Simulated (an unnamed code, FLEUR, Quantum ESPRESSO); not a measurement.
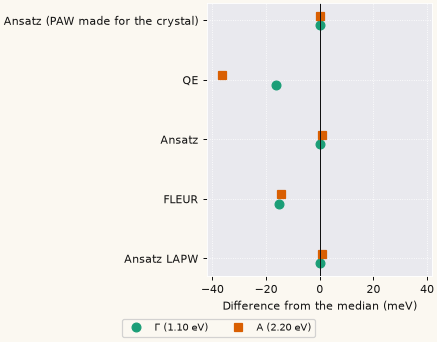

Lowest conduction level at each named k point, counted from the valence-band top at Γ, for wurtzite CuI, space group P6_3mc, 4 atoms in the cell; a = 4.310 Å, c = 7.090 Å (hexagonal axes). Five runs by three programs used PBE (no spin polarisation, no spin-orbit coupling) on the same cell and 7×7×4 k mesh. The plot shows each result less the median of the plane-wave and all-electron runs, which the legend gives.

> What spread should one expect between these programs?

The plane-wave and all-electron programs (unnamed code, FLEUR, unnamed-code LAPW, the unnamed code (PAW made for the crystal) and Quantum ESPRESSO) agree within 38 meV at these points; their potentials differ as well, also in the shells treated as valence.

| program | kind | valence electrons | Γ (eV) | A (eV) |
| --- | --- | --- | --- | --- |
| unnamed-code LAPW | all-electron | – | 1.102 | 2.203 |
| FLEUR | all-electron | – | 1.086 | 2.187 |
| unnamed code | plane waves | 72 | 1.102 | 2.203 |
| Quantum ESPRESSO | plane waves | 36 | 1.085 | 2.165 |
| unnamed code (PAW made for the crystal) | all-electron | – | 1.102 | 2.202 |

Settings. all-electron LAPW, Fermi-Dirac smearing of 0.05 eV (unnamed code). all-electron, Fermi-Dirac smearing of 0.05 eV (FLEUR MaX-R8.1 (later development tree)). Unnamed-code PAW, 420 eV cutoff, Fermi-Dirac smearing of 0.05 eV (unnamed code). SSSP 1.3 efficiency PBE, 748 eV cutoff, Fermi-Dirac smearing of 0.05 eV (Quantum ESPRESSO). PAW data sets made for the crystal, fixed occupations (unnamed code).

Spin-orbit coupling is left out, which matters for I. LDA, GGA and most meta-GGA functionals understate gaps. The usual form of CuI is zincblende.

Timing: PBE single point in the unnamed code, 4.6 s on 2 threads; PBE band structure in the unnamed code, 56 s on 2 threads. The hosts were shared, and the unnamed code was a development build. Quantum ESPRESSO was version 7.5.
